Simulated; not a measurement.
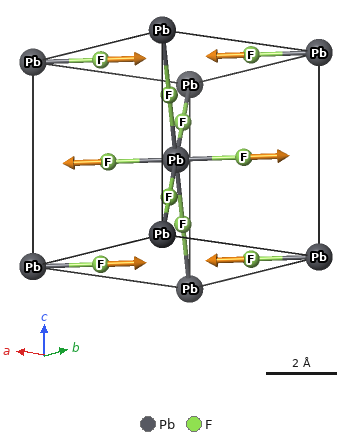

Lattice vibrations of solid PbF4, space group I4/mmm (No. 139), at the zone centre of a doubled cell. The levels lie at 41, 55, 63, 66, 106 (×2), 115 (×2), 120, 131, 148, 152, 156 (×2), 160, 161, 185, 203, 209, 397, 442 (×2), 471, 523, 555, 588, 592 cm⁻¹. One mode is drawn. Displacements are drawn as orange arrows; their common scale and sign are arbitrary. Style: ball-and-stick. Shown: the cell of the calculation, from a free direction.

All numbers below come from DFT PBEsol, scalar-relativistic, plane waves, PAW. Settings: plane-wave cutoff 420 eV; k-point mesh 6 × 6 × 6; occupations gaussian; smearing width 0.05 eV; no spin polarisation.

Frequencies are those without the non-analytic (LO–TO) term.

To which level does it belong?

Answer. The level at 523 cm⁻¹. This is a non-degenerate mode, level 20 of 23, counted from below (the three translations aside). The Pb and F (4c) atoms stay at rest; all motion is along [1 −1 0] of the drawn cell; atoms of one kind move against one another, with no net shift of their sublattice; of the bonds it mainly stretches F–Pb, all in phase. It repeats in both halves of the doubled cell: it is a zone-centre mode of the crystal.

Cost: the PBEsol phonon run behind this took 4.3 min of wall time on 2 threads of Arm Neoverse V2, with a peak memory of 0.94 GiB. Launch command: `dft run input.yaml --threads 2 --pin off --max-ram 5120MiB --backend cpu --events-out ev --progress --plain --runs-dir out`. The host was shared with other jobs. The program was a development build.
